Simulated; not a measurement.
# Run report: Mg₁₂O₁₃, molecular dynamics (part 4 of 4)

Mg₁₂O₁₃ (slab, 25 atoms in the cell); DFT PBE, scalar-relativistic, plane waves, PAW, PAW set soft_1, spin-polarised; cutoff 420 eV, 2×2×1 k-mesh, Fermi–Dirac smearing of 0.05 eV, collinear spins. The structure derives from an entry of the Crystallography Open Database. The input holds or restrains some coordinates. It belongs to a series of runs on one base structure; here: dynamics from the start.

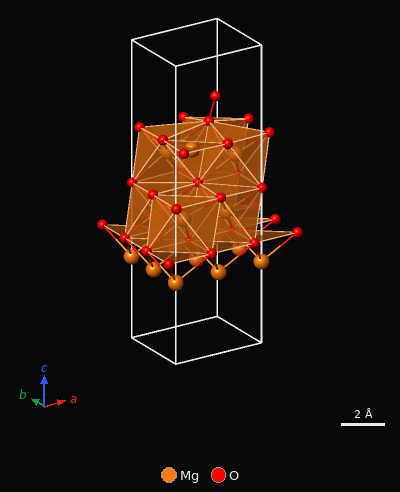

Fig. 1: The geometry at step 58 of the log (polyhedral view of the cell of the calculation, with the vacuum cut short, seen slightly off an axis; polyhedra are completed across the faces of the cell).

**Trajectory as extended XYZ, continued**
```
25
Lattice="6.2866 0.0000 0.0000 3.1433 5.4444 0.0000 0.0000 0.0000 17.4162" Properties=species:S:1:pos:R:3:forces:R:3 step=47 time_fs=70.5 energy=-30475.99724 temperature=202.1
Mg    0.0000    0.0000    1.0000    0.0184  -0.0153   1.6277
O     4.7150    4.5370    2.2832    0.0032   0.0065  -1.6410
Mg    1.5717    2.7222    1.0000    0.0397  -0.0142   1.5633
O     3.1433    1.8148    2.2832    0.1447   0.0158  -1.4201
Mg    3.1433    0.0000    1.0000    0.0151   0.0061   1.5588
O     7.8583    4.5370    2.2832    0.0291  -0.0221  -1.7275
Mg    4.7150    2.7222    1.0000    0.0048  -0.0059   1.5905
O     6.2866    1.8148    2.2832    0.1211  -0.1017  -1.6653
Mg    6.3833    3.6210    3.5670   -0.1453  -0.0726   0.0323
O     7.8984    2.7046    4.6576   -0.3310   0.1063   0.2311
Mg    4.7768    0.8858    3.6251   -0.6894   0.4115  -0.1187
O     6.2156   -0.0816    4.6263    1.1230   0.2355  -0.3517
Mg    3.2266    3.5894    3.6458    0.0040  -0.5898  -0.2830
O     4.9224    2.7502    4.6583   -0.2937  -0.0024   0.0565
Mg    1.6613    0.8842    3.6284   -0.0434   0.2511  -0.2267
O     3.1308   -0.0496    4.6285    0.3880  -0.5034   0.3693
Mg    3.0483    1.7166    6.7148    0.8357  -0.0858   0.0911
O     4.7809    0.8088    6.8579   -0.3562  -0.0257  -0.1282
Mg    4.6598    4.5045    5.9498    0.2657  -0.0112   0.3641
O     6.4524    3.5670    7.2696    0.1008  -0.2397   0.9063
Mg    6.3488    1.5625    5.9426   -0.2766   0.4804   0.2941
O     1.4853    0.7316    7.0080   -0.2297  -0.1225  -0.4852
Mg    8.0171    4.5076    5.9144    0.0056  -0.1156   0.6073
O     3.2418    3.6000    6.9324   -0.4941   0.1658  -0.3912
O     6.6769    3.3154    8.4890   -0.2394   0.2490  -0.8538
25
Lattice="6.2866 0.0000 0.0000 3.1433 5.4444 0.0000 0.0000 0.0000 17.4162" Properties=species:S:1:pos:R:3:forces:R:3 step=51 time_fs=76.5 energy=-30476.00992 temperature=204.8
Mg    0.0000    0.0000    1.0000    0.0464  -0.0222   1.6522
O     4.7150    4.5370    2.2832    0.0287  -0.0286  -1.6708
Mg    1.5717    2.7222    1.0000    0.0618  -0.0336   1.5655
O     3.1433    1.8148    2.2832    0.1570  -0.0178  -1.4170
Mg    3.1433    0.0000    1.0000   -0.0181   0.0300   1.5569
O     7.8583    4.5370    2.2832   -0.0088   0.0086  -1.8457
Mg    4.7150    2.7222    1.0000   -0.0186  -0.0042   1.5776
O     6.2866    1.8148    2.2832    0.0789  -0.0754  -1.6664
Mg    6.3698    3.6211    3.5347   -0.1942  -0.0953   0.3413
O     7.9037    2.7380    4.6397   -0.4835  -0.1280   0.2977
Mg    4.7655    0.8690    3.6047   -0.6165   0.4491   0.0405
O     6.2009   -0.0845    4.6227    1.2309   0.3761  -0.3110
Mg    3.2253    3.5777    3.6566    0.0572  -0.4572  -0.3270
O     4.8999    2.7475    4.6697   -0.1076  -0.0348  -0.0571
Mg    1.6573    0.9015    3.6600   -0.0282   0.1234  -0.2665
O     3.1327   -0.0703    4.6322    0.2842  -0.3468   0.3028
Mg    3.0920    1.7077    6.7208    0.0749  -0.0708   0.0842
O     4.7655    0.8117    6.8661    0.0487  -0.4041  -0.0837
Mg    4.6443    4.4947    5.9717    0.5953   0.1842  -0.0302
O     6.4575    3.5221    7.2859   -0.0033  -0.0433   0.1974
Mg    6.3264    1.5687    5.9630   -0.2824   0.3879   0.1192
O     1.4790    0.7301    6.9887    0.1262   0.1606  -0.4319
Mg    8.0167    4.5040    5.9028   -0.0257  -0.0542   0.6222
O     3.2676    3.5948    6.9217   -0.8914   0.0043  -0.1460
O     6.7130    3.3022    8.4887   -0.1121   0.0923  -0.1043
25
Lattice="6.2866 0.0000 0.0000 3.1433 5.4444 0.0000 0.0000 0.0000 17.4162" Properties=species:S:1:pos:R:3:forces:R:3 step=54 time_fs=81.0 energy=-30476.01049 temperature=228.7
Mg    0.0000    0.0000    1.0000    0.0622  -0.0232   1.6864
O     4.7150    4.5370    2.2832    0.0627  -0.0699  -1.7184
Mg    1.5717    2.7222    1.0000    0.0716  -0.0444   1.5714
O     3.1433    1.8148    2.2832    0.1655  -0.0434  -1.3768
Mg    3.1433    0.0000    1.0000   -0.0395   0.0416   1.5455
O     7.8583    4.5370    2.2832   -0.0437   0.0276  -1.9337
Mg    4.7150    2.7222    1.0000   -0.0299  -0.0047   1.5597
O     6.2866    1.8148    2.2832    0.0390  -0.0441  -1.7005
Mg    6.3549    3.6206    3.5130   -0.1686  -0.1190   0.5294
O     7.8970    2.7628    4.6309   -0.4887  -0.2871   0.3033
Mg    4.7479    0.8600    3.5914   -0.4029   0.3922   0.2017
O     6.2120   -0.0841    4.6156    1.0686   0.4496  -0.2501
Mg    3.2278    3.5671    3.6627    0.0436  -0.3030  -0.3264
O     4.8830    2.7432    4.6776   -0.0180  -0.0618  -0.1086
Mg    1.6587    0.9142    3.6809   -0.0959   0.0259  -0.2339
O     3.1369   -0.0908    4.6360    0.2129  -0.1832   0.2478
Mg    3.1250    1.6988    6.7220   -0.5263   0.0698   0.0608
O     4.7542    0.8117    6.8725    0.4569  -0.7254  -0.0427
Mg    4.6372    4.4892    5.9848    0.7193   0.3211  -0.2825
O     6.4595    3.4877    7.3017   -0.1387   0.1053  -0.4042
Mg    6.3068    1.5817    5.9822   -0.2536   0.2455  -0.0721
O     1.4763    0.7349    6.9672    0.3251   0.2870  -0.3379
Mg    8.0158    4.5003    5.8961    0.0028   0.0426   0.5576
O     3.2742    3.5899    6.9155   -1.0537  -0.0854  -0.0055
O     6.7369    3.2955    8.4918    0.0291  -0.0139   0.5298
25
Lattice="6.2866 0.0000 0.0000 3.1433 5.4444 0.0000 0.0000 0.0000 17.4162" Properties=species:S:1:pos:R:3:forces:R:3 step=58 time_fs=87.0 energy=-30476.03823 temperature=258.9
Mg    0.0000    0.0000    1.0000    0.0730  -0.0235   1.7647
O     4.7150    4.5370    2.2832    0.1109  -0.1277  -1.8126
Mg    1.5717    2.7222    1.0000    0.0706  -0.0493   1.5940
O     3.1433    1.8148    2.2832    0.1653  -0.0775  -1.2829
Mg    3.1433    0.0000    1.0000   -0.0606   0.0475   1.5420
O     7.8583    4.5370    2.2832   -0.0934   0.0433  -2.0362
Mg    4.7150    2.7222    1.0000   -0.0322  -0.0043   1.5391
O     6.2866    1.8148    2.2832   -0.0141   0.0118  -1.7728
Mg    6.3319    3.6237    3.4957   -0.0864  -0.2048   0.6454
O     7.8747    2.7832    4.6268   -0.3631  -0.4034   0.2407
Mg    4.7192    0.8600    3.5827   -0.0413   0.2013   0.3736
O     6.2439   -0.0762    4.6038    0.6885   0.4126  -0.1783
Mg    3.2342    3.5414    3.6680   -0.0855   0.0538  -0.2554
O     4.8521    2.7376    4.6822    0.1142  -0.1441  -0.0990
Mg    1.6580    0.9335    3.7037   -0.2075  -0.1715  -0.1409
O     3.1461   -0.1311    4.6445    0.0843   0.1711   0.1888
Mg    3.1656    1.6931    6.7273   -1.1380   0.1868   0.0433
O     4.7501    0.7974    6.8824    0.7647  -0.9715   0.0393
Mg    4.6406    4.4872    5.9988    0.6206   0.3960  -0.4485
O     6.4641    3.4409    7.3188   -0.1569   0.1656  -0.3296
Mg    6.2742    1.6058    6.0080   -0.0839   0.0511  -0.3164
O     1.4741    0.7527    6.9364    0.5272   0.3304  -0.2149
Mg    8.0148    4.4937    5.8929    0.0368   0.1488   0.4052
O     3.2594    3.5845    6.9023   -0.9160  -0.0475   0.0748
O     6.7708    3.2941    8.5113    0.0229   0.0048   0.4366
25
Lattice="6.2866 0.0000 0.0000 3.1433 5.4444 0.0000 0.0000 0.0000 17.4162" Properties=species:S:1:pos:R:3:forces:R:3 step=62 time_fs=93.0 energy=-30476.05604 temperature=295.8
Mg    0.0000    0.0000    1.0000    0.0754  -0.0197   1.8591
O     4.7150    4.5370    2.2832    0.1419  -0.2032  -1.9003
Mg    1.5717    2.7222    1.0000    0.0565  -0.0474   1.6315
O     3.1433    1.8148    2.2832    0.1638  -0.0928  -1.1645
Mg    3.1433    0.0000    1.0000   -0.0729   0.0437   1.5510
O     7.8583    4.5370    2.2832   -0.1325   0.0482  -2.1055
Mg    4.7150    2.7222    1.0000   -0.0257  -0.0048   1.5156
O     6.2866    1.8148    2.2832   -0.0728   0.0799  -1.8506
Mg    6.3013    3.6252    3.4902    0.0829  -0.3051   0.6153
O     7.8468    2.7984    4.6292   -0.1532  -0.4517   0.1133
Mg    4.6868    0.8684    3.5823    0.3350  -0.0322   0.4574
O     6.2903   -0.0576    4.5885    0.2188   0.2101  -0.0719
Mg    3.2395    3.5130    3.6693   -0.2642   0.4547  -0.1657
O     4.8251    2.7287    4.6929    0.1916  -0.2012  -0.0878
Mg    1.6582    0.9495    3.7259   -0.3427  -0.3014  -0.1047
O     3.1548   -0.1676    4.6461    0.0058   0.5012   0.2035
Mg    3.1927    1.6954    6.7358   -1.1833   0.0134   0.0594
O     4.7582    0.7671    6.8931    0.6117  -0.8931   0.0887
Mg    4.6642    4.4901    6.0022    0.1565   0.2613  -0.3219
O     6.4668    3.3954    7.3282    0.0372   0.2008   0.5828
Mg    6.2451    1.6279    6.0330    0.1204  -0.0946  -0.5016
O     1.4818    0.7791    6.8974    0.5844   0.1984  -0.0877
Mg    8.0160    4.4868    5.8893    0.0250   0.1953   0.2768
O     3.2213    3.5721    6.8937   -0.3325   0.3588  -0.0464
O     6.8001    3.3017    8.5417   -0.2272   0.0812  -0.5460
25
Lattice="6.2866 0.0000 0.0000 3.1433 5.4444 0.0000 0.0000 0.0000 17.4162" Properties=species:S:1:pos:R:3:forces:R:3 step=66 time_fs=99.0 energy=-30476.00157 temperature=272.5
Mg    0.0000    0.0000    1.0000    0.0672  -0.0126   1.9487
O     4.7150    4.5370    2.2832    0.1470  -0.2787  -1.9795
Mg    1.5717    2.7222    1.0000    0.0402  -0.0427   1.6715
O     3.1433    1.8148    2.2832    0.1640  -0.0967  -1.0597
Mg    3.1433    0.0000    1.0000   -0.0722   0.0345   1.5903
O     7.8583    4.5370    2.2832   -0.1420   0.0417  -2.1354
Mg    4.7150    2.7222    1.0000   -0.0187  -0.0102   1.4975
O     6.2866    1.8148    2.2832   -0.1298   0.1305  -1.9260
Mg    6.2714    3.6122    3.4919    0.2617  -0.2872   0.4962
O     7.8167    2.8016    4.6295    0.0841  -0.3798   0.0469
Mg    4.6595    0.8825    3.5940    0.5892  -0.2786   0.4100
O     6.3416   -0.0312    4.5723   -0.3158  -0.1064   0.0621
Mg    3.2385    3.4915    3.6648   -0.4189   0.7798  -0.0774
O     4.8048    2.7218    4.7020    0.2007  -0.2549  -0.0333
Mg    1.6526    0.9560    3.7465   -0.3471  -0.3402  -0.1567
O     3.1579   -0.2022    4.6458    0.0124   0.7552   0.2615
Mg    3.2047    1.6972    6.7408   -0.6700  -0.1604   0.0906
O     4.7801    0.7260    6.9004   -0.0109  -0.4697   0.1880
Mg    4.6966    4.4950    5.9980   -0.3880   0.2321  -0.1867
O     6.4665    3.3545    7.3541   -0.0210   0.3545   0.5412
Mg    6.2141    1.6486    6.0513    0.4161  -0.2756  -0.6841
O     1.4966    0.8170    6.8533    0.4435  -0.0888   0.0200
Mg    8.0113    4.4837    5.8907    0.0380   0.1560   0.0375
O     3.1742    3.5693    6.8864    0.2981   0.5533  -0.1213
O     6.8304    3.3109    8.5616   -0.2277   0.0450  -0.5018
25
Lattice="6.2866 0.0000 0.0000 3.1433 5.4444 0.0000 0.0000 0.0000 17.4162" Properties=species:S:1:pos:R:3:forces:R:3 step=70 time_fs=105.0 energy=-30475.86185 temperature=196.2
Mg    0.0000    0.0000    1.0000    0.0531  -0.0058   2.0150
O     4.7150    4.5370    2.2832    0.1364  -0.3452  -2.0121
Mg    1.5717    2.7222    1.0000    0.0224  -0.0336   1.7094
O     3.1433    1.8148    2.2832    0.1710  -0.0921  -0.9793
Mg    3.1433    0.0000    1.0000   -0.0603   0.0212   1.6498
O     7.8583    4.5370    2.2832   -0.1296   0.0282  -2.1532
Mg    4.7150    2.7222    1.0000   -0.0125  -0.0189   1.4775
O     6.2866    1.8148    2.2832   -0.1847   0.1527  -1.9638
Mg    6.2407    3.5892    3.5002    0.4647  -0.1331   0.3545
O     7.7889    2.7972    4.6292    0.2582  -0.2707   0.0224
Mg    4.6456    0.8980    3.6120    0.6843  -0.5365   0.2929
O     6.3798   -0.0121    4.5636   -0.7596  -0.3688   0.1299
Mg    3.2346    3.4768    3.6563   -0.5541   1.0020   0.0106
O     4.7899    2.7155    4.7101    0.1777  -0.2902   0.0385
Mg    1.6453    0.9570    3.7648   -0.2229  -0.3179  -0.2538
O     3.1613   -0.2278    4.6490    0.0249   0.8686   0.2718
Mg    3.2053    1.6965    6.7505    0.0494  -0.0749   0.0975
O     4.8046    0.6772    6.9032   -0.6514   0.1386   0.3511
Mg    4.7191    4.5065    5.9961   -0.7758   0.2513  -0.2038
O     6.4644    3.3291    7.3945   -0.4260   0.4073  -0.6014
Mg    6.1850    1.6633    6.0578    0.7280  -0.4896  -0.7797
O     1.5188    0.8503    6.8069    0.0547  -0.2829   0.1591
Mg    8.0006    4.4753    5.8931    0.0269   0.0996  -0.3133
O     3.1373    3.5851    6.8755    0.7768   0.2690  -0.0226
O     6.8547    3.3256    8.5683    0.1483   0.0214   0.7029
```

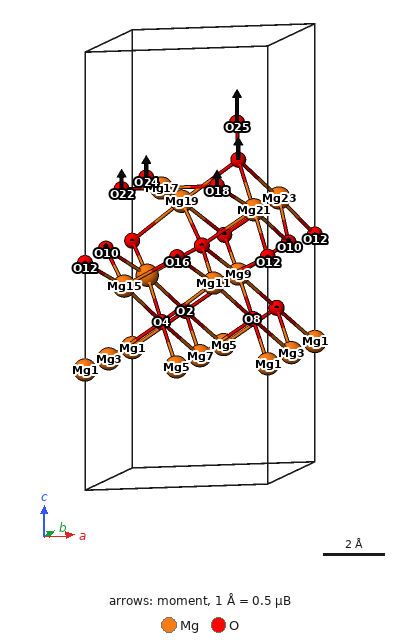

Fig. 2: Magnetic moments of the sites as black arrows (ball-and-stick view of the cell of the calculation, with the vacuum cut short, seen slightly off an axis; atoms are numbered from 1 in the order of the input); small moments hardly show. The run is collinear, so the axis drawn is arbitrary. Site moments: O25 (0.56 μB); O20 (0.39 μB); O24 (0.38 μB); O22 (0.34 μB); O18 (0.28 μB); O10 (0.10 μB); O16 (0.06 μB). They are counted near the atoms and needn't add up to the moment of the cell.

**Summary**

```json
{"quantity": "outcome", "value": "finished"}
{"quantity": "mean temperature over the second half", "value": "220 K"}
{"quantity": "trajectory", "value": "70 steps, 105 fs"}
{"quantity": "ensemble", "value": "nvt_langevin"}
{"quantity": "temperature in the input", "value": "300.0 K"}
{"quantity": "time step", "value": "1.5 fs"}
{"quantity": "electrons treated", "value": "198"}
{"quantity": "potential energy (free energy of the electrons) (last step)", "value": "−30475.8619 eV"}
{"quantity": "Fermi energy (last step)", "value": "0.499 eV"}
{"quantity": "net moment of the cell (last step)", "value": "3.46 μB"}
{"quantity": "integrated absolute moment (last step)", "value": "3.61 μB"}
{"quantity": "largest force (length of the vector) (last step), held atoms and coordinates included", "value": "2.157 eV/Å"}
{"quantity": "hardware", "value": "4 threads of Arm Neoverse V1, 24 GiB of memory available, shared host"}
{"quantity": "wall time", "value": "29 min (CPU time 1.9 h)"}
{"quantity": "peak memory", "value": "1.7 GiB"}
```

**Notes**

The input asks for low accuracy. The k-point mesh may be coarse for a cell of this size, so the results may not be converged. So short a trajectory is not equilibrated.
